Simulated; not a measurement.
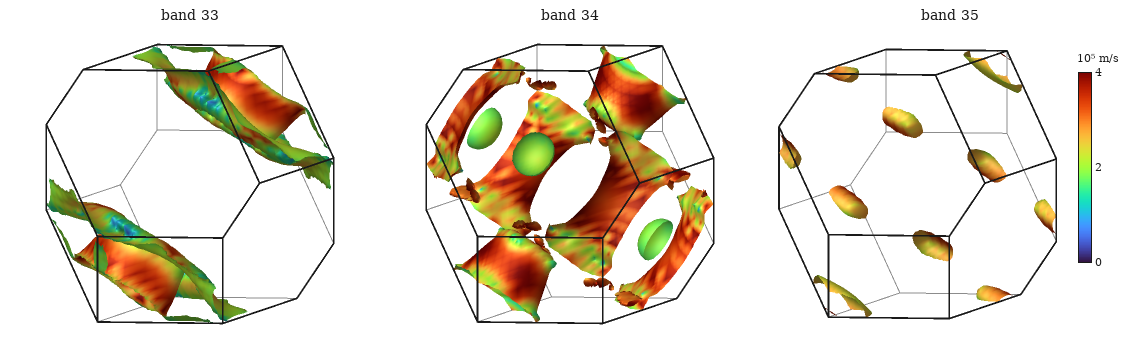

Fermi surface of Mn2B (I4/mcm), coloured by the Fermi speed.

Method: DFT PBE, scalar-relativistic, plane waves, PAW; levels and slopes on a dense k mesh at the converged density. Started with collinear moments, which vanished: the result is non-magnetic and both spins have the same bands. The levels come from a k mesh of 24×24×24 points. Unrelaxed database geometry (residual pressure −17 GPa). Sheets, masses and frequencies are those of this strained cell.

> How fast are the electrons on each sheet?

Band 33: 1.3 to 3.6 × 10⁵ m/s over most of the sheet, 2.2 × 10⁵ m/s on average over states. Band 34: 1.8 to 4.0 × 10⁵ m/s over most of the sheet, 2.8 × 10⁵ m/s on average over states. Band 35: 2.2 to 3.5 × 10⁵ m/s over most of the sheet, 2.6 × 10⁵ m/s on average over states.

> Which of these bands adds most to the density of states at the Fermi level?

Band 33, with 2.4 of 4.4 states/eV per cell.

Run time: the run behind this (6 atoms in its input) took 6.8 min of wall time on 2 threads of Arm Neoverse N1, with a peak memory of 2 GiB. The host was shared, and the program was a development build.
